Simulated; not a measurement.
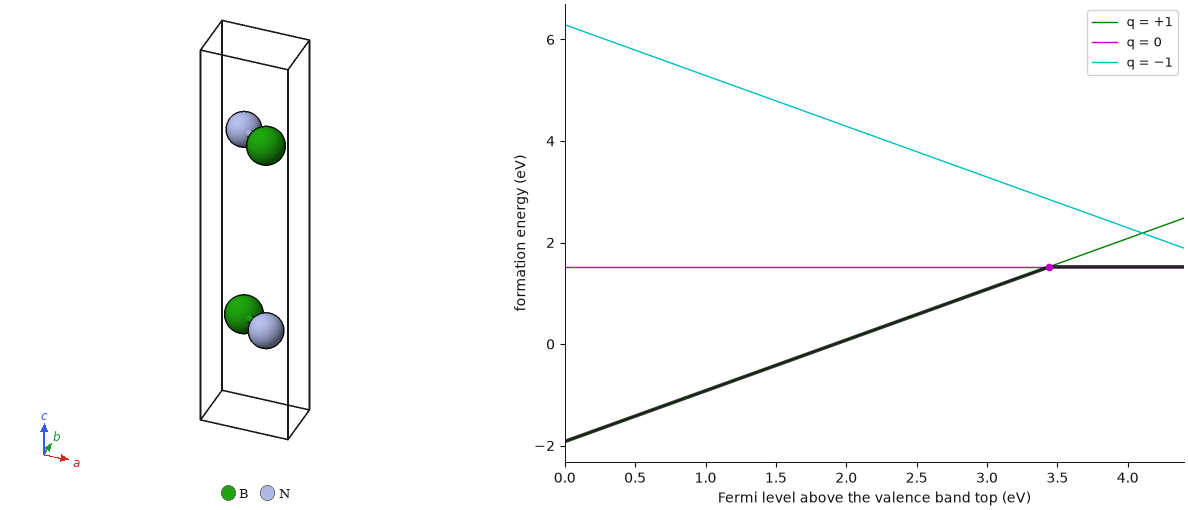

**Figure.** Formation energy of each charge state against the Fermi level for substitution (removed N, added O) in BN. The thick line follows the lowest charge state; the axis spans the host's computed gap. The cell is drawn beside the plot.

The stable charge changes at 3.44 eV (+1/0) above the valence band top. Of the charges run, the lowest is +1 at the valence band top, +1 at mid-gap and 0 at the conduction band bottom, 4.40 eV higher. With the Fermi level at mid-gap the formation energy is 0.3 eV against the elements' standard states.

Computed with an electronic-structure code: charge states of a point defect in a periodic supercell, each relaxed, energies over the elements' standard states with the Fermi level at the host's valence band top, point-charge and potential alignment terms added, no band filling term, levels over that top; plane waves with PAW datasets; energies extrapolated to zero smearing. Level: PBE, allowed.

host atoms in supercell 48; wave cutoff 420 eV; k mesh 2×2×2; occupations Gaussian; smearing width 0.01 eV; k shift (0, 0, 0) (mesh steps); start displacement 0 Å; defect kind substitution; removed element N; added element O; defect place (0.3333, 0.6667, 0.75) (fraction of the host cell vector); host gap 4.399 eV; static dielectric xx yy zz (5.47, 5.47, 2.14).

The given structure:
```xyz
4
Lattice="2.5122 0.0000 0.0000 -1.2561 2.1756 0.0000 0.0000 0.0000 8.3432" Properties=species:S:1:pos:R:3 pbc="T T T"
B     0.0000    1.4504    2.0858
B     1.2561    0.7252    6.2574
N     0.0000    1.4504    6.2574
N     1.2561    0.7252    2.0858
```

Keep in mind: charged cell in a neutralising background; coarse k mesh; narrow smearing for a metal; potential alignment in doubt; small supercell; symmetry that the supercell leaves at the site kept.

Wall time of the runs with 48 atoms in the input: PBE single point, 2.5 s; PBE relaxation (3 runs), 14 to 52 s each. They ran on 4 threads of Intel Xeon 6975P-C (Granite Rapids). Launch command: `dft run input.yaml --threads 4 --pin off --max-ram 6144MiB --backend cpu --events-out ev --progress --plain --runs-dir out`. This isn't a like-for-like benchmark. The machines were shared, and the program was a development build.
